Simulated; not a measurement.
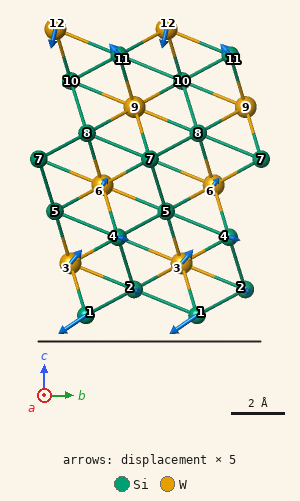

This is a relaxation of a slab of composition Si$_{2}$W (cut from the I4/mmm phase). The starting structure is drawn; blue arrows show the displacements, magnified 5 times.

A ball-and-stick model of the 2 × 2 repeat of the cell, outlined in the plane, without the vacuum, seen along the a axis.

The slab is the (1 0 1) face of Si2W.

These are results of DFT PBE, scalar-relativistic, plane waves, PAW, not measurements.

Input file:
```yaml
crystal:
  lattice:
    - [3.2289953312, 0.0, 0.0]
    - [-1.6144976656, 4.2518642211, 0.0]
    - [0.0, 0.0, 25.9491929975]
  atoms:
    - { symbol: Si, position: [0.7136657642, 0.4273315283, 0.2890263293] }
    - { symbol: Si, position: [0.4305179033, 0.8610358067, 0.3271124343] }
    - { symbol: W, position: [0.1441836675, 0.288367335, 0.3656271374] }
    - { symbol: Si, position: [0.8578494317, 0.7156988633, 0.4041418404] }
    - { symbol: Si, position: [0.5747015708, 0.1494031417, 0.4422279454] }
    - { symbol: W, position: [0.288367335, 0.57673467, 0.4807426485] }
    - { symbol: Si, position: [0.0020330992, 0.0040661983, 0.5192573515] }
    - { symbol: Si, position: [0.7188852383, 0.4377704767, 0.5573434565] }
    - { symbol: W, position: [0.4325510025, 0.865102005, 0.5958581596] }
    - { symbol: Si, position: [0.1462167667, 0.2924335333, 0.6343728626] }
    - { symbol: Si, position: [0.8630689058, 0.7261378117, 0.6724589677] }
    - { symbol: W, position: [0.57673467, 0.15346934, 0.7109736707] }
basis:
  ecutwfc: 420
kpoints:
  mp_grid: { grid: [11, 8, 1] }
hamiltonian:
  xc: pbe
scf:
  occupations: { method: gaussian, width: 0.1 }
output:
  forces: true
  eigenvalues: true
  write_density: true
  write_potential: true
  elf: true
  volumetric_format: npy
relax:
  adjacent_minimum: "off"
  f_tol: 0.02
  max_steps: 60
efield:
  axis: 3
  dipole_correction: true
  ramp_width: 0.04
```

Launched with:
```bash
dft run input.yaml --threads 2 --pin off --max-ram 5120MiB --backend cpu --events-out ev --progress --plain --runs-dir out
```

### Atoms of which element are displaced furthest, and by how much?

Silicon: up to 0.26 Å, against 0.16 Å for tungsten.

### What happened in the run?

After 7 accepted moves (8 points after the start) the energy has fallen by 0.404 eV per cell of the calculation. Largest force component: 2.1 eV/Å at the start, 0.0091 eV/Å at the end. 1 step only repeated the SCF at the same geometry. The largest move relative to the structure's centre is that of Si1, 0.26 Å at 56° to the normal (−c side). Largest moves by element: Si 0.26 Å, W 0.16 Å. The cell doesn't change. Among the contacts that change: Si1–Si2 2.643 → 2.875 Å, Si1–Si2 (another image) 2.603 → 2.408 Å, W9–W12 3.229 → 3.074 Å, Si1–W3 2.628 → 2.777 Å. Among the angles between lasting bonds that change: Si10–W12–Si11 104.2° → 112.0°, Si11–W12–Si11 119.7° → 126.8°, Si1–Si2–W3 60.3° → 65.4°.

Time and hardware: a run of the PBE relaxation behind this (12 atoms in its input) took 4.5 min of wall time on 2 threads of Intel Xeon 6975P-C (Granite Rapids), with a peak memory of 1.1 GiB. The host was shared with other jobs. The program was a development build.
